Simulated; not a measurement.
ZnCdS2 (space group P-4m2, No. 115): the geometry relaxed with the program, DFT LDA, scalar-relativistic, plane waves, PAW.

```
Zn Cd S
1.0
     3.88261    0.00000    0.00000
     0.00000    3.88261    0.00000
     0.00000    0.00000    5.59065
Zn Cd S
1 1 2
Direct
  0.00000 0.00000 0.50000
  0.50000 0.50000 0.00000
  0.50000 0.00000 0.27557
  0.00000 0.50000 0.72443
```

Describe how the polyhedra about Cd are linked (bonds: Cd–S below 2.8 Å).

Cd: CdS4 tetrahedron, sharing corners with four neighbours.

They form layers of corner-sharing tetrahedra parallel to (001). Their corner atoms also have Zn as close neighbours (those links are not drawn).

Centre to centre across a shared corner: 3.88 Å.

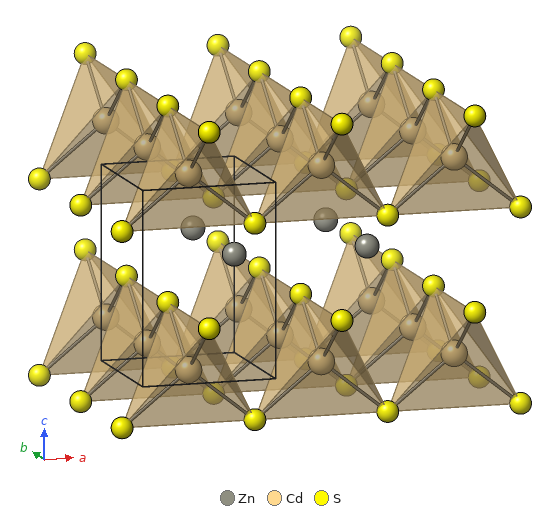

Polyhedra are drawn about Cd (bonds: Cd–S below 2.8 Å); other atoms are plain spheres.

The LDA cell relaxation behind this (4 atoms in its input) took 83 s on one thread (processor not recorded). The program was a development build.
